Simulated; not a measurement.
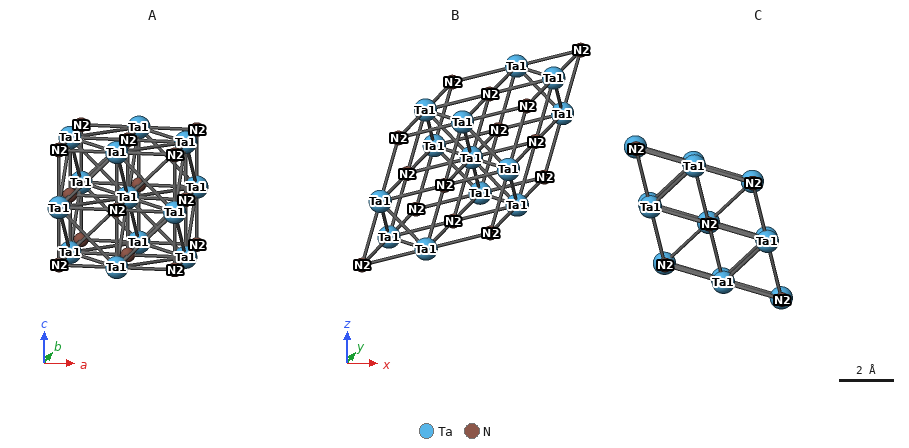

Solid TaN (Fm-3m): the ratio of the cell's length along [111] to its lengths across, counted as 1 for the reference, is changed at fixed volume (a trigonal path), with the atoms kept at their fractional coordinates. x, y and z are the Cartesian axes of the input. A ball-and-stick model of the conventional cell (4 times the calculation's cell), seen slightly off an axis. Lengths and directions refer to the drawn axes.

Computed with DFT PBEsol, scalar-relativistic, plane waves, PAW. (plane-wave cutoff 420 eV; k-point mesh 26 × 26 × 26; occupations gaussian; smearing width 0.15 eV; no spin polarisation). Energies (free energies at the smearing named) are counted from the relaxed crystal.

Q: Rank the frames from lowest to highest energy.

A: Lowest first: A (the relative ratio 1.00, 0 meV/atom), C (the relative ratio 0.50, 509 meV/atom), B (the relative ratio 2.00, 2894 meV/atom). Over the whole scan: of the computed points the lowest is at the relative ratio 1.00, 0 meV/atom. The end points stand at 509 meV/atom (0.50) and 2894 meV/atom (2.00). The distortion takes the space group from Fm-3m to R-3m, except for Pm-3m at 0.50. At the relative ratio 2.00 the cell of the drawing goes a 4.376 → 4.912 Å, b 4.376 → 4.912 Å, c 4.376 → 4.912 Å, α 90.0° → 60.0°, β 90.0° → 60.0°, γ 90.0° → 60.0°.

Time and hardware: 11 of the runs behind this (PBEsol single point; inputs of 2 atoms) took 12 to 52 s of wall time each (median 26 s), on one thread of Arm Neoverse V1. Launch command: `dft run input.yaml --threads 1 --pin off --max-ram 2560MiB --backend cpu --events-out ev --progress --plain --runs-dir out`. The hosts were shared, and the program was a development build.
